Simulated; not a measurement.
```
Ce Ni C
1.0
     3.86307    0.00000    0.00000
     0.00000    4.50897    0.00000
     0.00000    0.00000    6.05887
Ce Ni C
2 2 4
Direct
  0.00000 0.50000 0.49336
  0.00000 0.00000 0.99336
  0.50000 0.50000 0.09890
  0.50000 0.00000 0.59890
  0.50000 0.84736 0.28967
  0.50000 0.34736 0.78967
  0.50000 0.15264 0.28967
  0.50000 0.65264 0.78967
```

Space group Amm2; a structure from a database of computed crystals, not necessarily the ambient phase; computed pressure about −6 GPa in this cell; the SCF solution may not be the lowest one; no Hubbard U on the f states and no spin–orbit coupling; spin-polarised.

Level of theory: Kohn-Sham DFT of a periodic cell, PBEsol, built-in PAW.

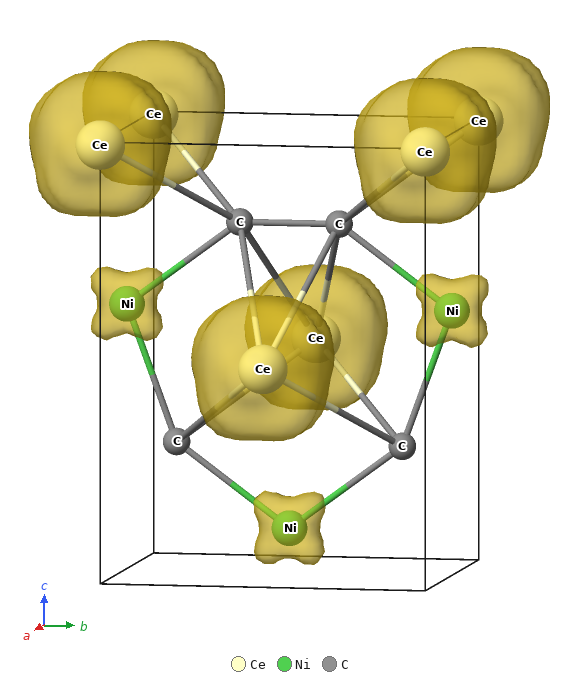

CeNiC2. Isosurface of the spin density at +0.015 e/Å³ (yellow), seen slightly off an axis. Sticks mark near contacts.

Question: Describe the spin distribution.

Answer: The spin density sits on Ce: +0.4 μB (×2) in one cell of 8 atoms: parallel moments, as they must be, since the calculation's own cell holds one magnetic site. The cell of the calculation (4 atoms) carries 0.5 μB of net spin moment.

The PBEsol single point behind this (4 atoms in its input) needed 30 s of wall time on 2 threads of Arm Neoverse V1, with a peak memory of 0.54 GiB. The command was `dft run input.yaml --threads 2 --pin off --max-ram 5632MiB --backend cpu --events-out ev --progress --plain --runs-dir out`. The host was shared, so the time is rough. The program was a development build.
